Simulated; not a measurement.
```
Mn As O
1.0
     4.81297    0.00000    0.00000
    -2.40649    4.16816    0.00000
     0.00000    0.00000    4.68151
Mn As O
1 2 6
Direct
  0.00000 0.00000 0.00000
  0.66667 0.33333 0.50000
  0.33333 0.66667 0.50000
  0.00000 0.36805 0.71753
  0.63195 0.63195 0.71753
  0.36805 0.00000 0.71753
  0.36805 0.36805 0.28247
  0.63195 0.00000 0.28247
  0.00000 0.63195 0.28247
```

Space group P-31m; not relaxed (largest force 0.4 eV/Å); spin-polarised. Net moment 5.0 μB in the 9-atom cell of the calculation; other magnetic orders weren't tried. The cell comes from a database of computed structures, not from a measurement.

These are results of an electronic-structure code, DFT PBEsol, scalar-relativistic, plane waves, PAW, not measurements.

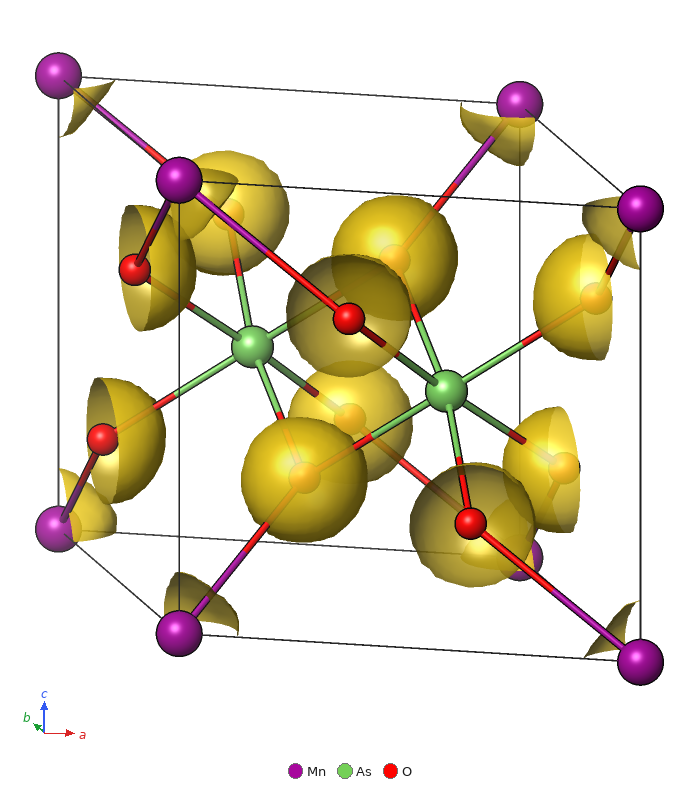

MnAs2O6. Density of the Kohn–Sham states from −13.8 to −1.2 eV about the valence-band maximum (a separate group of bands), scaled to one electron a cell: yellow surface at 0.03 1/Å³, in the conventional cell seen slightly off an axis.

Core electrons are frozen (PAW), so the fields are smoothed inside the atomic spheres.

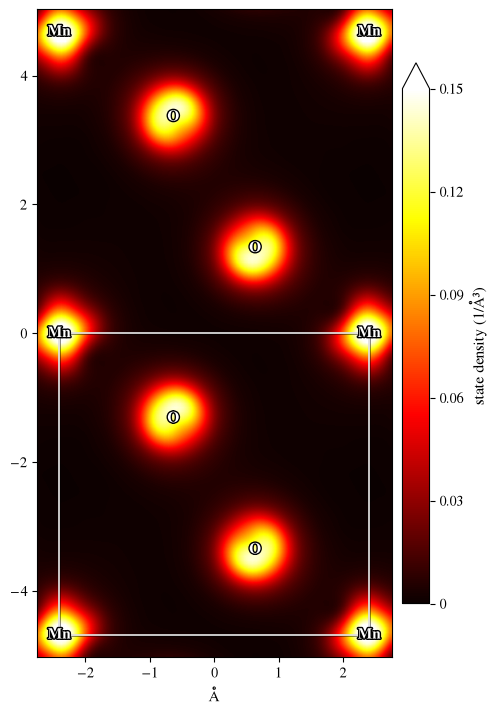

Second picture: a map on the (010) plane of the conventional cell.

Question: Which atoms and orbitals make up these states?

Answer: Löwdin projections on the PAW files' atomic orbitals give O 2p (75 %) and Mn 3d (10 %). In space (atomic cells sized by Bader volumes) the density divides as O about 85 %, Mn about 10 % and As little. The group holds 39 electrons when full, in the cell of the calculation (9 atoms). Its net spin polarisation is +8 % (up less down).

The run took 18 s on 2 threads of Arm Neoverse N1, with other jobs on the host, peak memory 0.54 GiB.
